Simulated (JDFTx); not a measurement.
# Energy of Br along an even scaling of the cell

System: Br (I4/mmm, 1 atom in the cell).
Method: Kohn-Sham DFT of a periodic cell, PBE, PseudoDojo-SR-PBE-0.5-standard, no spin polarisation (JDFTx 1.7.0 (patched build)).

The 7 runs differ only in the geometry, by an even scaling of the cell at fixed fractional positions. The structure derives from a Materials Project entry.

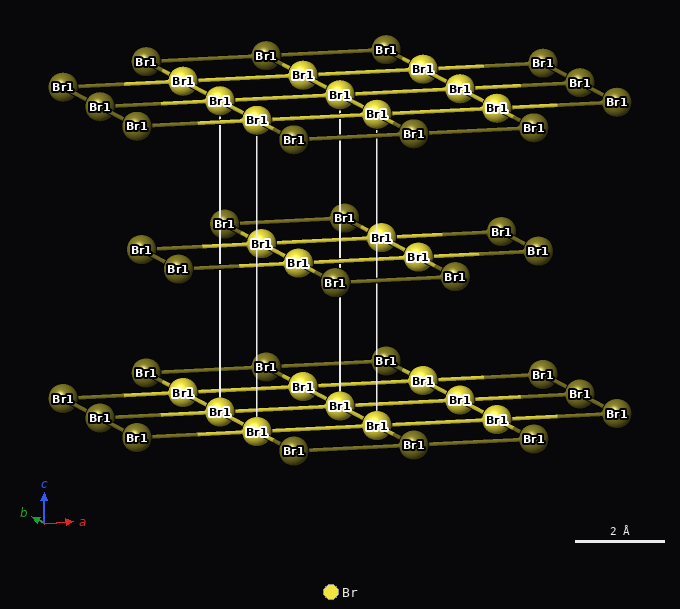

Figure 1. The structure of run 4 (ball-and-stick view of the cell 2 times as large as that of the calculation, set on its symmetry axes, repeated 2 × 2 × 1, seen slightly off an axis; neighbours outside the cell are drawn fainter; atoms are numbered from 1 in the order of the input).

### Input of run 4
```
lattice \
   -2.6900094631     2.6900094631     2.6900094631 \
    2.6900094631    -2.6900094631     2.6900094631 \
    6.7605280354     6.7605280354    -6.7605280354
coords-type Lattice
ion Br     0.0000000000     0.0000000000     0.0000000000 1

ion-species pseudo/Br.upf
elec-cutoff 23
elec-ex-corr gga-PBE
kpoint-folding 13 13 13
elec-smearing Fermi 0.0018374661
elec-n-bands 9
electronic-SCF nIterations 100 energyDiffThreshold 1e-08
electronic-minimize nIterations 30 energyDiffThreshold 1e-7
forces-output-coords Cartesian

dump-name run.$VAR
dump End Ecomponents EigStats BandEigs Kpoints Forces Stress ElecDensity Dtot KEdensity
```

Command:
```bash
jdftx -c 1 -i Br.in -o Br.out
```

Lattice vectors (Å) and fractional positions of run 4:
```
  -1.423492    1.423492    3.577517
   1.423492   -1.423492    3.577517
   1.423492    1.423492   -3.577517
Br  0.000000  0.000000  0.000000
```

Run 2 differs from it as follows:
```diff
-   -2.6900094631     2.6900094631     2.6900094631 \
-    2.6900094631    -2.6900094631     2.6900094631 \
-    6.7605280354     6.7605280354    -6.7605280354
+   -2.6536535271     2.6536535271     2.6536535271 \
+    2.6536535271    -2.6536535271     2.6536535271 \
+    6.6691583479     6.6691583479    -6.6691583479
```

### Results, with one run withheld

```csv
run,volume per atom (Å³),"free energy per atom, from the lowest run given (meV)",pressure (GPa)
1,27.257,33.97,4.16
2,27.837,?,?
3,28.417,11.17,2.19
4,28.997,4.73,1.36
5,29.577,1.11,0.63
6,30.157,0.00,−0.02
7,30.737,1.12,−0.60
```

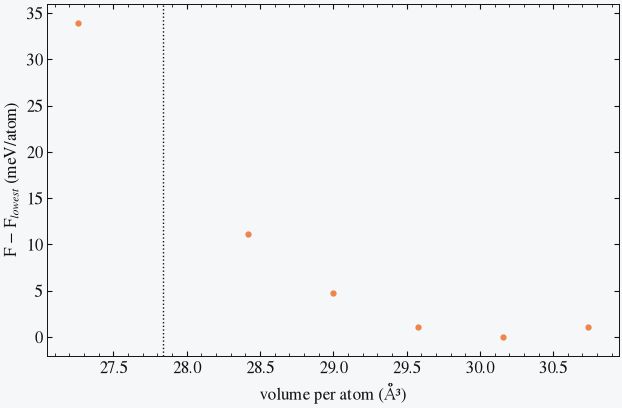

Figure 2. Free energy per atom of the runs given; the dotted line marks run 2.

Fit the runs given and predict run 2.

A cubic polynomial in V^(−2/3) (the Birch–Murnaghan form), fitted to the 6 runs given, misses them by under 0.01 meV per atom. With x = V^(−2/3) − 0.10557 Å⁻², it reads F = 3.4896 + 3018.6 x + 6.6049e+05 x² + 3.3751e+06 x³ (meV per atom). At run 2 it gives 20.78 meV per atom, and the run itself gives 20.78. The slope of the fit gives a pressure −dF/dV of 3.13 GPa there, and the run prints 3.12 GPa. The fit has its minimum at 30.144 Å³ per atom, where V d²F/dV² gives 32.1 GPa. Cell shape and fractional positions are held, so this is the stiffness under even scaling; the relaxed bulk modulus wasn't computed and can be far lower in a crystal of layers, chains or molecules like this one.

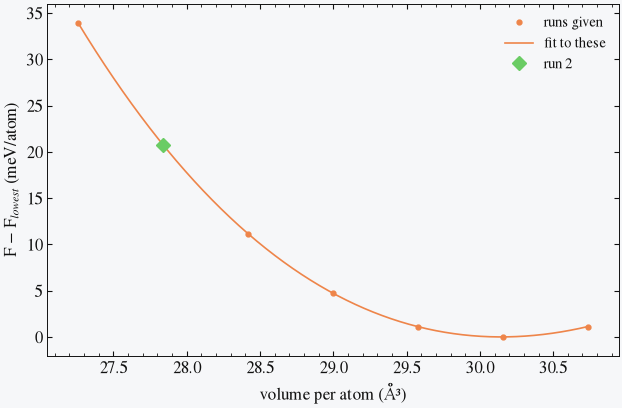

Figure 3. The fit and the withheld run.

### Some lines of the output (run 2)
```
[...]
unit cell volume = 187.854
     Etot =      -13.5257915069657564
        F =      -13.5259574554254041
	HOMO-LUMO gap: +0.004189
	Optical gap  : +0.058571 at state 72 ( [ +0.076923 +0.307692 -0.230769 ] spin 0 )
```

Notes: The cell holds an odd number of electrons but the run has no spin polarisation.

Run times: 7 timed runs behind this (PBE equation of state) took 87 to 91 s of wall time each (median 90 s), on one thread of Arm Neoverse V1. The hosts were shared with other jobs, which can slow a run.
